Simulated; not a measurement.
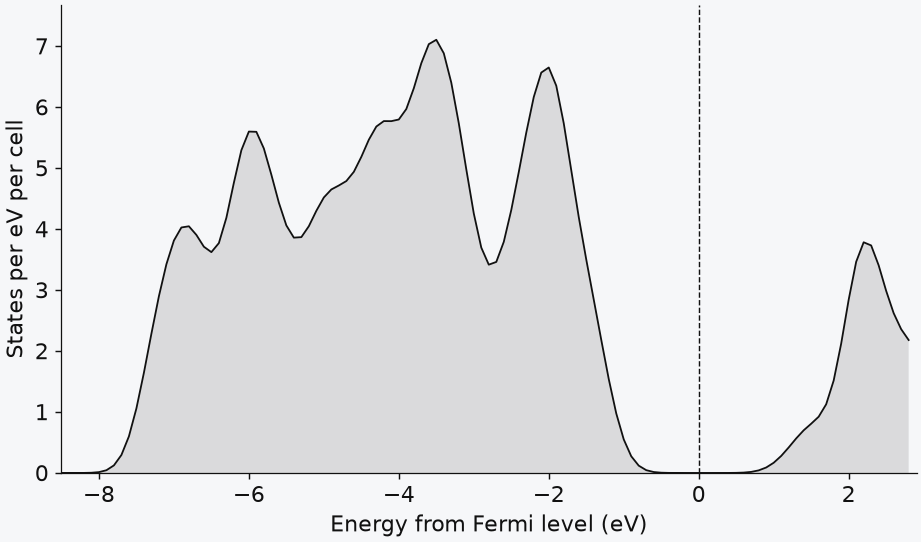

Density of states. Energies are counted from the Fermi level. The DOS curve is built from the levels of the k mesh with Gaussians 0.55 eV wide, which also blur the band edges; ripples of that width can come from the mesh.

The material is Ta$_{2}$O$_{5}$, space group Cmmm (No. 65), 7 atoms in the primitive cell, relaxed with r2SCAN; a = 3.84 Å, b = 3.86 Å, c = 6.79 Å, α = 90.00°, β = 106.41°, γ = 90.00°.

PBE, built-in PAW set, no spin polarisation, no spin-orbit coupling, 8×6×8 k mesh, 420 eV cutoff, Fermi-Dirac smearing of 0.02 eV.

> Is there a gap at the Fermi level, and how wide?

There is a gap; over the k points computed it is 2.27 eV (indirect; the smallest direct gap on the k mesh is 2.88 eV).

Spin-orbit coupling is left out, which matters for Ta. LDA, GGA and most meta-GGA functionals understate gaps. The cell is at 5 GPa in this functional. The cell comes from a database of computed structures, and whether it is the stable form of this composition wasn't checked.

Cost: the PBE band structure behind this (7 atoms in its input) took 9.9 s on 4 threads of Arm Neoverse V1, with a peak memory of 0.59 GiB. The host was shared, so the time is rough. The program was a development build.
